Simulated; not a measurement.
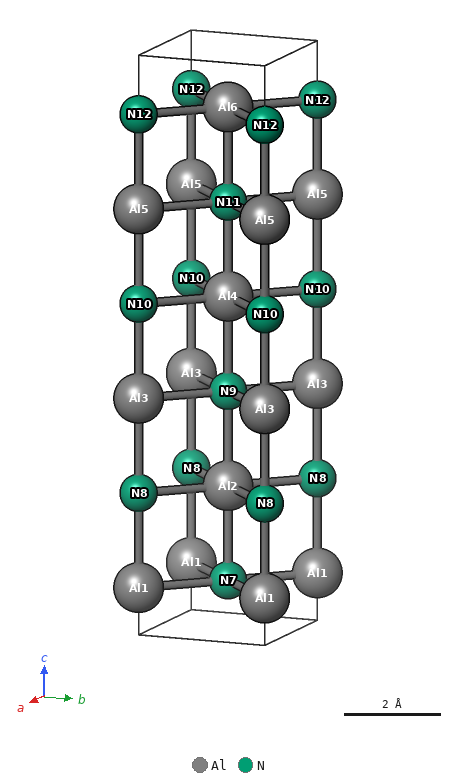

The structure (ball-and-stick view of the cell of the calculation, seen slightly off an axis; atoms are numbered from 1 in the order of the input). Near neighbours in the crystal (not all of them lie inside the picture): Al has 6 N at 2.02 to 2.27 Å; N has 6 Al at 2.02 to 2.27 Å.

**AlN: a changed input and its effect**

System: AlN (P4/nmm, 12 atoms in the cell).
Method of run A: DFT PBEsol, scalar-relativistic, plane waves, PAW, no spin polarisation.

The structure derives from a Materials Project entry. Text and figures count atoms from 1; the logs count them from 0 in places.

Input, run A:
```yaml
crystal:
  lattice:
    - [-2.0226209166, -2.0226209166, 0.0]
    - [2.0226209166, -2.0226209166, 0.0]
    - [0.0, 0.0, 12.3857254996]
  atoms:
    - { symbol: Al, position: [0.0, 0.0, 0.0816349592] }
    - { symbol: Al, position: [0.5, 0.5, 0.2449375382] }
    - { symbol: Al, position: [0.0, 0.0, 0.4082401172] }
    - { symbol: Al, position: [0.5, 0.5, 0.5715426962] }
    - { symbol: Al, position: [0.0, 0.0, 0.7348452751] }
    - { symbol: Al, position: [0.5, 0.5, 0.8981478541] }
    - { symbol: "N", position: [0.5, 0.5, 0.0816349592] }
    - { symbol: "N", position: [0.0, 0.0, 0.2449375382] }
    - { symbol: "N", position: [0.5, 0.5, 0.4082401172] }
    - { symbol: "N", position: [0.0, 0.0, 0.5715426962] }
    - { symbol: "N", position: [0.5, 0.5, 0.7348452751] }
    - { symbol: "N", position: [0.0, 0.0, 0.8981478541] }
basis:
  ecutwfc: 420
kpoints:
  mp_grid: { grid: [8, 8, 2] }
hamiltonian:
  xc: pbesol
scf:
  occupations: { method: gaussian, width: 0.05 }
output:
  forces: true
  stress: true
  eigenvalues: true
```

Launched with:
```bash
dft run input.yaml --threads 2 --pin off --max-ram 5120MiB --backend cpu --events-out ev --progress --plain --runs-dir out
```

Hardware: 2 threads of Arm Neoverse V2, 24 GiB of memory available, shared host.

Output, shortened to warnings, some set-up lines, iterations and results (run A):
```
Basis set: ecut = 420 eV, 1989 PW (Γ), exchange–correlation on 40×40×180 points (8 copies of the dense FFT grid, shifted against one another)
Symmetry: 16 space group operations
k-points: 30 of 128
Initial density: superposition of atomic densities (neutral atoms: chi_scale 0, normalization atom), corrected by the library's trained network
[...]
SCF iter   1: F=—  HF=-5434.325704 eV  |F-HF|=—  |Δ(HF+E_count)|=         —  Δρ=1.08e-2  dr2=1.19e-1  ethr=1.77e-3  ⟨swp⟩=10.3  Hψ=6368  notcnv=0  defer=16
SCF iter   2: F=—  HF=-5434.288090 eV  |F-HF|=—  |Δ(HF+E_count)|=   3.76e-2  Δρ=1.90e-3  dr2=3.55e-3  ethr=2.48e-4  ⟨swp⟩=2.4  Hψ=2026  notcnv=0  defer=160
SCF iter   3: F=—  HF=-5434.287503 eV  |F-HF|=—  |Δ(HF+E_count)|=   5.87e-4  Δρ=9.32e-4  dr2=5.15e-4  ethr=7.40e-6  ⟨swp⟩=2.5  Hψ=1546  notcnv=0  defer=71
SCF iter   4: F=—  HF=-5434.287453 eV  |F-HF|=—  |Δ(HF+E_count)|=   4.95e-5  Δρ=1.74e-4  dr2=2.28e-5  ethr=1.07e-6  ⟨swp⟩=2.3  Hψ=1200  notcnv=0  defer=71
SCF iter   5: F=—  HF=-5434.287682 eV  |F-HF|=—  |Δ(HF+E_count)|=   2.29e-4  Δρ=4.86e-5  dr2=1.96e-6  ethr=4.76e-8  ⟨swp⟩=2.0  Hψ=1584  notcnv=0  defer=71
SCF iter   6: F=-5434.287682 eV  HF=-5434.287682 eV  |F-HF|=1.09e-9  |Δ(HF+E_count)|=   3.30e-7  Δρ=1.11e-5  dr2=6.72e-8  ethr=2.08e-10  ⟨swp⟩=9.9  Hψ=5158  notcnv=0
SCF 1 converged in 6 iterations: F = -5434.287682 eV  dr2 = 6.72e-8
SCF converged after 6 iterations
Free energy (F): -5434.287682 eV
Harris-Foulkes:  -5434.287682 eV  (|F-HF|=1.09e-9)
Internal energy: -5434.287682 eV  (E = F + TS)
E sigma→0 (E₀):  -5434.287682 eV
Fermi energy:    12.969180 eV
--- Per-component energies (eV) ---
  E_band       = 216.787475
  E_kinetic    = 969.284781
  E_local      = -1044.297269  (includes V_loc(G=0)·N_el)
  E_nonlocal   = 326.115912
  E_hartree    = 379.192131
  E_xc         = -611.669262
  E_vxc        = -655.277939  (∫ρ·V_xc dr)
  E_paw        = -3463.960074  (= ΣΔE_a)
  E_vpaw       = -137.422104  (= ΣTr[D̂ρ^β])
  E_aug_tail   = 0.000559  (compensation charges beyond the density's cutoff)
  E_ewald      = -1989.237887
  E_core_change = 0.283427  (= ΣΔE_core)
  E_smearing   = -0.000000  (= −TS)
  E_closure    = 0.000000  (closes the sum)
  Σ components = -5434.287682   (vs F -5434.287682, Δ=0.00e0)
--- Forces (eV/Å), atoms counted from 1 ---
  atom   1  Al    -0.00000000     0.00000000    -0.56934581
  atom   2  Al     0.00000000     0.00000000     0.02913182
  atom   3  Al     0.00000000     0.00000000    -0.00010095
  atom   4  Al     0.00000000     0.00000000     0.00010095
  atom   5  Al     0.00000000     0.00000000    -0.02913182
  atom   6  Al    -0.00000000     0.00000000     0.56934581
  atom   7  N     -0.00000000    -0.00000000    -0.89409797
  atom   8  N     -0.00000000     0.00000000     0.00117273
  atom   9  N      0.00000000     0.00000000     0.00207898
  atom  10  N      0.00000000     0.00000000    -0.00207898
  atom  11  N     -0.00000000     0.00000000    -0.00117273
  atom  12  N     -0.00000000    -0.00000000     0.89409797
  max |Σ_I F_I| component: 1.94e-25 eV/Å
--- Stress (GPa, compression-positive) ---
       -2.932948       0.000000       0.000000
        0.000000      -2.932948       0.000000
        0.000000       0.000000      -4.937623
  P = ⅓ Tr σ = -3.6012 GPa (-36.012 kbar)
```

The input of run B differs as follows (lines with − go, lines with + come):
```diff
+  max_iter: 80
+magnetization:
+  spin_polarized: true
+  initial_magnetization: 15
```

Predict how the results change.

The energy is the same within 0.01 meV per atom. With spin allowed, the absolute moment of the cell comes to 0.00 μB. The SCF takes 15 iterations against 6. On the same kind of shared host run B took about 4.1 times as long. The two runs start from different initial densities, which also moves the count.

Output, shortened to warnings, some set-up lines, iterations and results (run B):
```
WARN: the starting moments were not kept: the SCF closed with an absolute magnetisation of 6.9e-6 μB, where they sum to 15 μB in size (12 sites). That is at most 0.1 of that sum. Measured as dr2_m measures the in/out step, that magnetisation stands 3.1e-12 eV from none, at or under the dr2_threshold of 1.0e-7 eV: it is no larger than a step whose dr2_m would equal this threshold. The system may …
Basis set: ecut = 420 eV, 1989 PW (Γ), exchange–correlation on 40×40×180 points (8 copies of the dense FFT grid, shifted against one another)
Symmetry: 16 space group operations
k-points: 30 of 128
Initial density: superposition of atomic densities (chi_scale 0.1, normalization cell, long waves kept (reshape's long-wave potential 0.02 eV rms))
[...]
SCF iter   1: F=—  HF=-5374.452375 eV  |F-HF|=—  |Δ(HF+E_count)|=         —  Δρ=3.24e-2 (↑3.24e-2 ↓2.30e-2)  dr2=2.94e0  dr2_m=4.68e-1  M=15.000 μB ∫|m|=15.000 μB  β_m=1.00  …
SCF iter   2: F=—  HF=-5431.765485 eV  |F-HF|=—  |Δ(HF+E_count)|=         —  Δρ=1.44e-1 (↑8.20e-2 ↓1.44e-1)  dr2=1.47e1  dr2_m=9.84e0  M=0.000 μB ∫|m|=0.770 μB  β_m=0.30  …
SCF iter   3: F=—  HF=-5431.960103 eV  |F-HF|=—  |Δ(HF+E_count)|=   1.95e-1  Δρ=8.92e-2 (↑6.60e-2 ↓8.92e-2)  dr2=3.80e0  dr2_m=4.96e0  M=0.000 μB ∫|m|=0.531 μB  β_m=0.30  …
SCF iter   4: F=—  HF=-5432.629804 eV  |F-HF|=—  |Δ(HF+E_count)|=   6.70e-1  Δρ=5.84e-2 (↑5.84e-2 ↓4.96e-2)  dr2=4.09e-1  dr2_m=2.53e0  M=0.000 μB ∫|m|=0.379 μB  β_m=0.30  …
SCF iter   5: F=—  HF=-5433.398984 eV  |F-HF|=—  |Δ(HF+E_count)|=   7.69e-1  Δρ=3.67e-2 (↑3.65e-2 ↓3.67e-2)  dr2=5.55e-3  dr2_m=1.24e0  M=0.000 μB ∫|m|=0.296 μB  β_m=0.30  …
[... 6 lines ...]
SCF iter  12: F=—  HF=-5434.287682 eV  |F-HF|=—  |Δ(HF+E_count)|=   9.72e-5  Δρ=2.57e-5 (↑2.57e-5 ↓2.24e-5)  dr2=1.85e-6  dr2_m=8.57e-8  M=0.000 μB ∫|m|=0.001 μB  β_m=0.75  …
SCF iter  13: F=—  HF=-5434.287682 eV  |F-HF|=—  |Δ(HF+E_count)|=   4.22e-7  Δρ=6.40e-6 (↑6.40e-6 ↓6.20e-6)  dr2=1.86e-8  dr2_m=3.21e-8  M=0.000 μB ∫|m|=0.000 μB  β_m=0.88  …
SCF iter  14: F=—  HF=-5434.287682 eV  |F-HF|=—  |Δ(HF+E_count)|=   9.04e-8  Δρ=1.95e-6 (↑1.49e-6 ↓1.95e-6)  dr2=9.05e-9  dr2_m=4.62e-10  M=0.000 μB ∫|m|=0.000 μB  β_m=0.75  …
SCF iter  15: F=-5434.287682 eV  HF=-5434.287682 eV  |F-HF|=1.29e-10  |Δ(HF+E_count)|=   1.43e-9  Δρ=2.94e-7 (↑2.04e-7 ↓2.94e-7)  dr2=2.13e-10  dr2_m=2.40e-11  M=0.000 μB …
SCF 1 converged in 15 iterations: F = -5434.287682 eV  dr2 = 2.13e-10
WARN: the starting moments were not kept: the SCF closed with an absolute magnetisation of 6.9e-6 μB, where they sum to 15 μB in size (12 sites). That is at most 0.1 of that sum. Measured as dr2_m measures the in/out step, that magnetisation stands 3.1e-12 eV from none, at or under the …
SCF converged after 15 iterations
Magnetization: 0.0000 μB (24.0000 up, 24.0000 down)
Absolute magnetization: 0.0000 μB (∫|ρ↑−ρ↓|, with the PAW one-centre terms)
Spin contamination: 0.0000 ħ² per cell (⟨S²⟩ above its minimum at these occupations)
Per-site moments (μB) at R_I (Å): [(1.6992235314777477e-8, 0.8343311280975001), (1.8243968062709398e-7, 0.834331127953726), (1.5848362804127354e-7, 0.834331127953726), (1.5848362814814104e-7, 0.8343311279537263), (1.8243968056283835e-7, 0.8343311279537263), (1.6992235414313364e-8, …
Free energy (F): -5434.287682 eV
Harris-Foulkes:  -5434.287682 eV  (|F-HF|=1.29e-10)
Internal energy: -5434.287682 eV  (E = F + TS)
E sigma→0 (E₀):  -5434.287682 eV
[...]
```

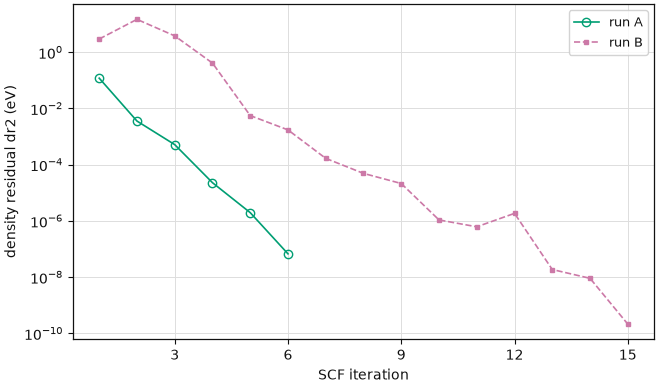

Convergence of the two runs: density residual dr2 against the SCF iteration. Run A takes 6 iterations in all, and run B takes 15.

The two runs side by side:

| quantity | run A | run B |
| --- | --- | --- |
| outcome | converged | converged |
| free energy per atom (eV) | −452.8573 | −452.8573 |
| gap on the mesh (eV) | 4.20 | 4.20 |
| pressure (GPa) | −3.60 | −3.60 |
| largest force (eV/Å) | 0.894 | 0.894 |
| SCF iterations | 6 | 15 |
| irreducible k-points | 30 | 30 |
| plane waves at Γ | 1989 | 1989 |
| net moment of the cell (μB) | – | 0.00 |
| absolute moment of the cell (μB) | – | 0.00 |
| wall time (shared host) | 3.5 s | 14 s |

For run B: A setting was made wrong on purpose: a spin that needn't suit the system (`magnetization`). It hardly changed the energy here: the run converged to that of the sound run within 1 meV per atom. Warnings: starting moments were lost or changed.
